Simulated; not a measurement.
Ir: several calculations on one system

**1. Relaxation**

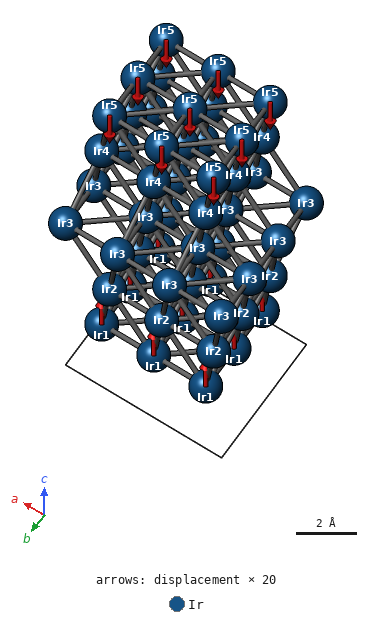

This is a relaxation of a slab of composition Ir (cut from the Fm-3m phase). The starting structure is drawn; red arrows show the displacements, 20 times their true length.

A ball-and-stick model of the 3 × 3 repeat of the cell, outlined in the plane, without the vacuum, seen from a free direction.

Case: (1 1 1) slab, atoms relaxed. The slab is the (1 1 1) face of Ir.

All numbers below come from DFT PBE, scalar-relativistic, plane waves, PAW.

The input:
```yaml
crystal:
  lattice:
    - [2.7369678024, 0.0, 0.0]
    - [-1.3684839012, 2.3702836462, 0.0]
    - [0.0, 0.0, 23.9388994111]
  atoms:
    - { symbol: Ir, position: [0.6666666667, 0.3333333333, 0.3132976112] }
    - { symbol: Ir, position: [0.3333333333, 0.6666666667, 0.4066488056] }
    - { symbol: Ir, position: [0.0, 0.0, 0.5] }
    - { symbol: Ir, position: [0.6666666667, 0.3333333333, 0.5933511944] }
    - { symbol: Ir, position: [0.3333333333, 0.6666666667, 0.6867023888] }
basis:
  ecutwfc: 420
kpoints:
  mp_grid: { grid: [15, 15, 1] }
hamiltonian:
  xc: pbe
scf:
  occupations: { method: gaussian, width: 0.1 }
output:
  forces: true
  eigenvalues: true
  write_density: true
  write_potential: true
  elf: true
  volumetric_format: npy
relax:
  adjacent_minimum: "off"
  f_tol: 0.02
  max_steps: 60
efield:
  axis: 3
  dipole_correction: true
  ramp_width: 0.04
```

Run as
```bash
dft run input.yaml --threads 1 --pin off --max-ram 2560MiB --backend cpu --events-out ev --progress --plain --runs-dir out
```

> What did the optimiser do to the structure, and how much energy did it gain?

The largest moves, 0.054 Å, are those of Ir1 and Ir5. Ir1 goes along the normal (+c). The cell stays as it was. Some distances before and after: Ir1–Ir2 2.737 → 2.698 Å, Ir2–Ir3 2.737 → 2.732 Å. After 2 accepted moves (3 points after the start) the energy has fallen by 25.1 meV per cell of the calculation. The largest force component goes from 0.48 to 0.0046 eV/Å. The line search rejected the trial step at point 1 of the run, counted from 0.

**2. Relaxation**

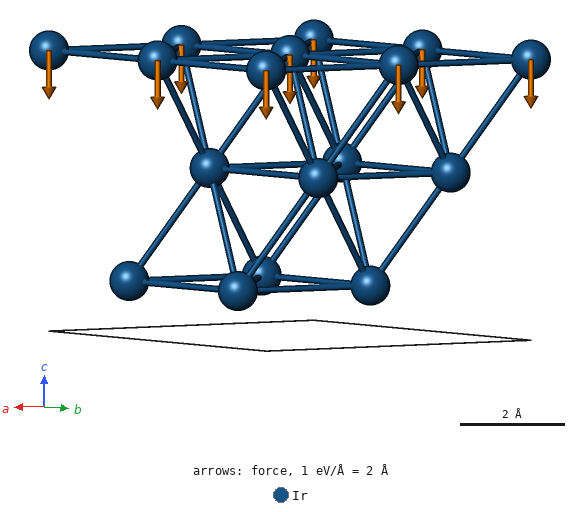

Starting geometry of a slab of composition Ir (cut from the Fm-3m phase) with the computed forces as orange arrows. The picture is a ball-and-stick view of the cell of the calculation, outlined in the plane, without the vacuum, seen from a free direction.

Case: clean slab, lower planes held. The slab is the (1 1 1) face of Ir. 4 atoms are held fixed.

The calculation used DFT PBE+D3(BJ), scalar-relativistic, plane waves, PAW.

Input file:
```yaml
crystal:
  lattice:
    - [5.4313155574, 0.0, 0.0]
    - [-2.7156577787, 4.7036572487, 0.0]
    - [0.0, 0.0, 20.4346505826]
  atoms:
    - { symbol: Ir, position: [0.3333333333, 0.1666666667, 0.3914918911] }
    - { symbol: Ir, position: [0.3333333333, 0.6666666667, 0.3914918911] }
    - { symbol: Ir, position: [0.8333333333, 0.1666666667, 0.3914918911] }
    - { symbol: Ir, position: [0.8333333333, 0.6666666667, 0.3914918911] }
    - { symbol: Ir, position: [0.6666666667, 0.3333333333, 0.5] }
    - { symbol: Ir, position: [0.6666666667, 0.8333333333, 0.5] }
    - { symbol: Ir, position: [0.1666666667, 0.3333333333, 0.5] }
    - { symbol: Ir, position: [0.1666666667, 0.8333333333, 0.5] }
    - { symbol: Ir, position: [0.0, 0.5, 0.6085081089] }
    - { symbol: Ir, position: [0.0, 0.0, 0.6085081089] }
    - { symbol: Ir, position: [0.5, 0.5, 0.6085081089] }
    - { symbol: Ir, position: [0.5, 0.0, 0.6085081089] }
basis:
  ecutwfc: 420
kpoints:
  mp_grid: { grid: [4, 4, 1] }
hamiltonian:
  xc: pbe
  dispersion: d3bj
scf:
  occupations: { method: gaussian, width: 0.1 }
output:
  forces: true
  eigenvalues: true
  write_density: true
  write_potential: true
  elf: true
  volumetric_format: npy
relax:
  adjacent_minimum: "off"
  f_tol: 0.03
  max_steps: 70
  constraints: [{ sites: [0, 1, 2, 3] }]
efield:
  axis: 3
  dipole_correction: true
  ramp_width: 0.04
```

Launched with:
```bash
dft run input.yaml --threads 4 --pin off --max-ram 10240MiB --backend cpu --events-out ev --progress --plain --runs-dir out
```

Question: What follows when this structure is relaxed?

Answer: It isn't relaxed: the largest force vector, on Ir atoms, is 0.48 eV/Å. The atoms end up moving mostly along the starting forces (cosine between the two patterns 0.89). Over 2 accepted moves (3 points after the start) the energy falls by 83.9 meV per cell of the calculation. Largest force component: 0.48 eV/Å at the start, 0.0027 eV/Å at the end. The line search rejected the trial step at point 1 of the run, counted from 0. The largest moves, 0.087 Å, are those of Ir9, Ir10, Ir11 and Ir12. Ir9 goes along the normal (−c). The lattice vectors keep their values. Near-neighbour distances that change, for instance: Ir1–Ir5 2.716 → 2.680 Å.

**3. A change**

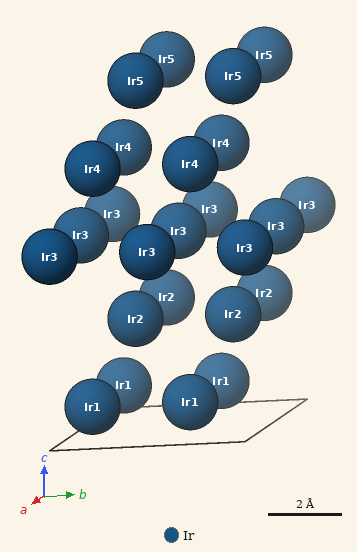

Reference structure: a (1 1 1) slab of Ir as cut from the relaxed bulk. A spheres-only model of the 2 × 2 repeat of the cell, outlined in the plane, without the vacuum, seen slightly off an axis.

These are results of DFT PBE, scalar-relativistic, plane waves, PAW, not measurements. Settings: plane-wave cutoff 420 eV; occupations gaussian; smearing width 0.1 eV; no spin polarisation. The k-mesh is chosen for each cell (15×15×15, 15×15×1).

Change: The atoms of the slab are relaxed at the bulk's in-plane cell.

Input

The input is the one shown above.

**What is the effect?**

The surface energy (mean of the two faces) falls from 2.34 to 2.31 J/m². The top spacing, between the Ir and Ir planes, goes from 2.23 to 2.19 Å (−2.2 %), the bottom one (Ir to Ir) from 2.23 to 2.19 Å (−2.2 %). The lattice vectors keep their values. The largest moves relative to the layer's centre, 0.054 Å, are those of Ir1 and Ir5. Ir1 goes along the normal (+c). Some distances before and after: Ir–Ir 2.737 → 2.698 to 2.737 Å.

**4. Scan**

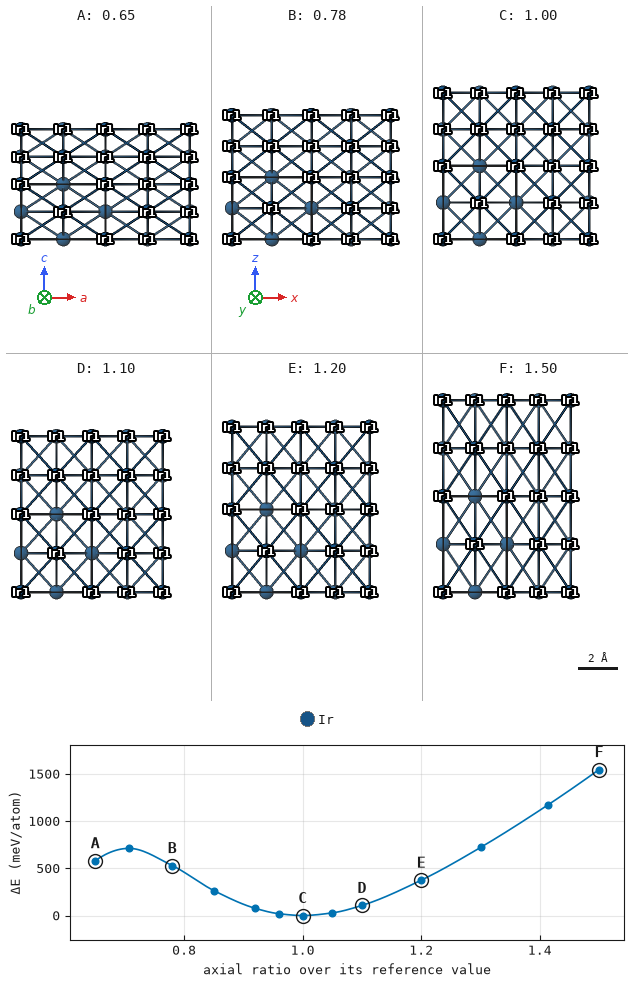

A scan of a crystal of Ir (Fm-3m): the ratio of the cell's length along z to its lengths across, counted as 1 for the reference, is changed at fixed volume (a tetragonal or Bain path), with the atoms kept at their fractional coordinates. x, y and z are the Cartesian axes of the input. The lettered frames are marked on the plot. The picture is a ball-and-stick view of the conventional cell (4 times the calculation's cell), repeated 2 × 1 × 2 with one cell outlined, seen along the b axis. Lengths and directions refer to the drawn axes.

Method: DFT r2SCAN, scalar-relativistic, plane waves, PAW. Set-up: plane-wave cutoff 500 eV; k-point mesh 24 × 24 × 24; occupations gaussian; smearing width 0.15 eV; no spin polarisation. Energies (free energies at the smearing named) are counted from the cell as listed in its source, which wasn't relaxed.

Describe the profile.

Answer. The lowest computed point lies at the relative ratio 1.00 (0 meV/atom). A local maximum lies at 0.707 (711 meV/atom). The end points stand at 581 meV/atom (0.65) and 1546 meV/atom (1.50). The unrelaxed reference is under a pressure of 1.5 GPa. The distortion takes the space group from Fm-3m to I4/mmm, except for Im-3m at 0.707. At the relative ratio 1.50 the cell of the drawing goes a 3.839 → 3.354 Å, b 3.839 → 3.354 Å, c 3.839 → 5.031 Å.

Wall-clock times, where recorded: PBE single point (2 runs), 1.6 to 24 s each on one thread; r2SCAN single point (13 runs), 8.5 to 22 s each on one thread; PBE+D3(BJ) relaxation (12 atoms), 22 s on 4 threads; PBE relaxation (5 atoms), 1.8 min on one thread. They ran on AMD EPYC 7R43 (Zen 3) or Intel Xeon Platinum 8488C (Sapphire Rapids). The times give a sense of scale, and aren't a controlled comparison. The hosts were shared, so the times are rough. The program was a development build.
